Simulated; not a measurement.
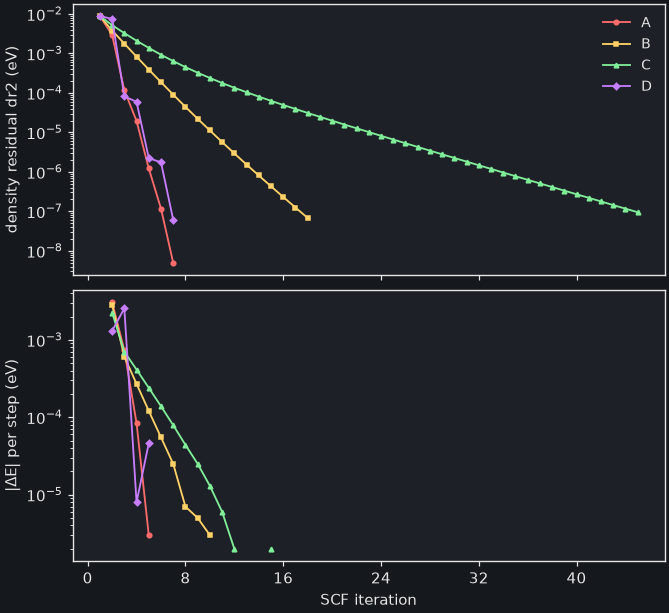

Convergence of one system under several settings.
System: YGa₂ (P6/mmm, 3 atoms in the cell).
Method: DFT, PBEsol, PAW, plane waves, scalar-relativistic; cutoff 420 eV, 8×8×8 k-mesh, Fermi–Dirac smearing of 0.1 eV.
All start from atomic densities corrected by a trained network.

A: iteration limit 12
B: linear mixing, beta 0.4, Kerker
C: linear mixing, beta 0.1, no preconditioner
D: Anderson, beta 0.8, history 2, no preconditioner

> Which runs converged, and in how many iterations?

Run A converged in 7 iterations. Run D converged in 7 iterations. Run B converged in 18 iterations. Run C converged in 45 iterations.

The converged runs agree in energy within 1 meV per atom.

Run times: 4 timed runs behind this (inputs of 3 atoms) needed 2.2 to 6.8 s of wall time each, on 2 threads of Intel Xeon Platinum 8259CL (Skylake/Cascade Lake). The hosts were shared, and the program was a development build.
